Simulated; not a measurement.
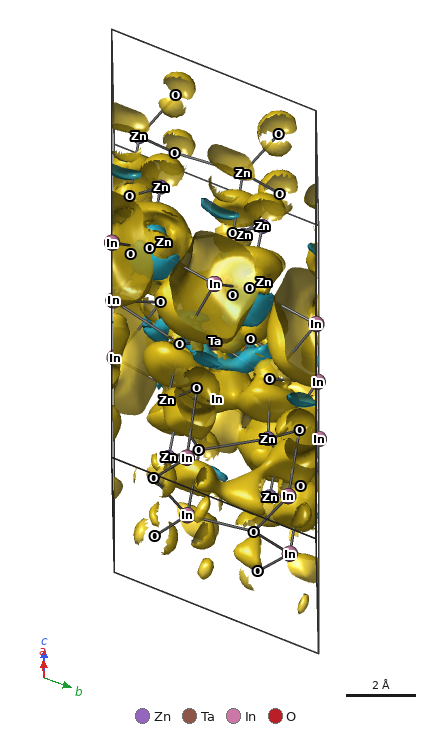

*Ta on an indium site in Zn3In2O6 (44-site supercell, charge +1 at the neutral defect's positions). Change of density from the neutral defect, for each electron removed, positive where density is lost: yellow surfaces at +0.003 and cyan ones at −0.003 1/Å³, in the supercell (defect at the centre) seen at an oblique angle (the regions close to the nuclei are left out). Cores are masked to 0.8 Å (Zn), 1.0 Å (Ta), 0.9 Å (In) and 0.6 Å (O).*

Host space group R3m; k mesh 2×2×1, Gaussian smearing of 0.05 eV; spin-polarised; the charge is compensated by a uniform background, with no correction for the cell's size. The host cell comes from a database of computed structures, not from a measurement. Periodic copies of the defect are only 6.9 Å apart, so its states may overlap. The defect started at one place with small seeded moments; other sites and spin states weren't tried.

Level of theory: DFT PBE, scalar-relativistic, plane waves, PAW.

In a PAW calculation such maps are meaningful between the atoms, not at the nuclei.

Question: Where does the charge come from or go?

Answer: The map is the change of the whole density, so it holds the host's screening as well as the carrier: about 25 % of it stands above the even share that like atoms far from the site hold, and about 20 % lies on the seven atoms within 2.1 Å of the site, out of 44. The largest shares are on two In atoms 3.5 Å from the site (15 % together) and the Ta atom at the site (under 10 %).
Shares are sums over atomic cells sized by the Bader volumes.
Neither charge state keeps a moment in this calculation; in the one with an odd electron count both spins share partly filled bands, which isn't shown to be the ground state.
The charged cell has no gap at its Fermi level and the moment changes by less than the charge: the charge is exchanged largely with partly filled bands or levels, so in this small cell it isn't a clean charge state of the defect, whatever the isolated defect does.
The neutral cell has no gap at its Fermi level: its highest electrons sit in a partly filled band, so moments needn't be whole; PBE's narrow gaps, its spreading of carriers and the small cell can add to this.

Run times: 3.4 min (charged defect), 9.2 s (perfect supercell) and 3.6 min (neutral defect), on 4 threads of Arm Neoverse V1 (shared host).
